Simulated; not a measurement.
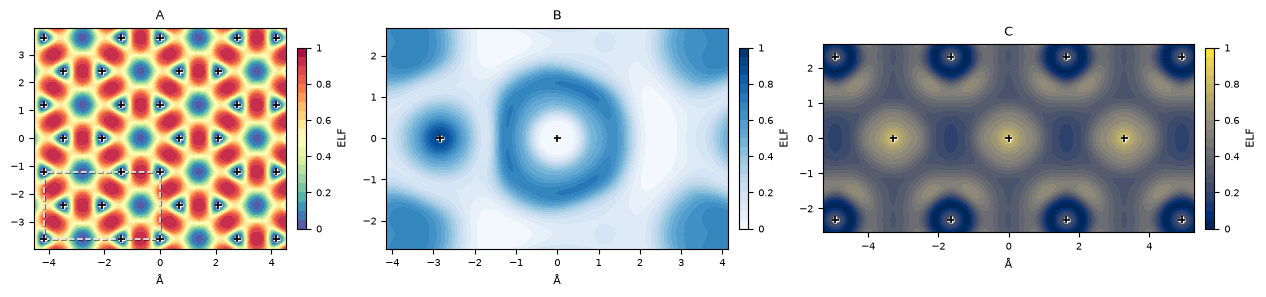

The electron localisation function of 3 systems, each on a plane through atoms (crosses mark nuclei in the plane).

Theory: Kohn-Sham DFT of a periodic cell, HSE06, built-in PAW.

System 1: C, the (001) plane of the conventional cell. Space group C2/m; a cell that goes back to a database of computed crystals (as listed there, or changed since), not necessarily the ambient phase; computed pressure about 17 GPa in this cell.

```xyz
4
Lattice="4.1678 0.0000 0.0000 0.0000 2.4064 0.0000 -1.3509 0.0000 3.4313" Properties=species:S:1:pos:R:3 pbc="T T T"
C    -0.6563    0.0000    3.4310
C     1.4276    1.2032    3.4310
C     1.3893    1.2032    0.0003
C     3.4731    0.0000    0.0003
```

System 2: AlAu, the (110) plane of the conventional cell. Space group Pm-3m; a cell that goes back to a database of computed crystals (as listed there, or changed since), not necessarily the ambient phase; computed pressure about −9 GPa in this cell.

```
CELL_PARAMETERS angstrom
3.28717 0.00000 0.00000
0.00000 3.28717 0.00000
0.00000 0.00000 3.28717
ATOMIC_POSITIONS crystal
Au 0.50000 0.50000 0.50000
Al 0.00000 0.00000 0.00000
```

System 3: CdTe, the (11̄0) plane of the conventional cell. Space group P6₃mc; a cell that goes back to a database of computed crystals (as listed there, or changed since), not necessarily the ambient phase.

> Match each panel to its system.

Panel A is system 1, C: the plane holds C. C–C (1.39 Å): the ELF peaks at about 0.95 between the atoms; a covalent bond. Panel B is system 3, CdTe: the plane holds Te and Cd. Cd–Te (2.84 Å): the ELF peaks at about 0.70 in the valence shell of Te, 1.2 Å from its nucleus, and drops to about 0.15 between the two atoms. Panel C is system 2, AlAu: the plane holds Au and Al. Al–Au (2.85 Å): the ELF is about 0.40 at the midpoint.

Wall-clock times: HSE06 single point (2 runs, 2 atoms), 8.2 to 8.9 s each; HSE06 cell relaxation (4 atoms), 43 s. They ran on one NVIDIA H100 GPU, with 2 threads of AMD EPYC 7R13 (Zen 3). Each time covers all that its run computed. The hosts were shared, and the program was a development build.
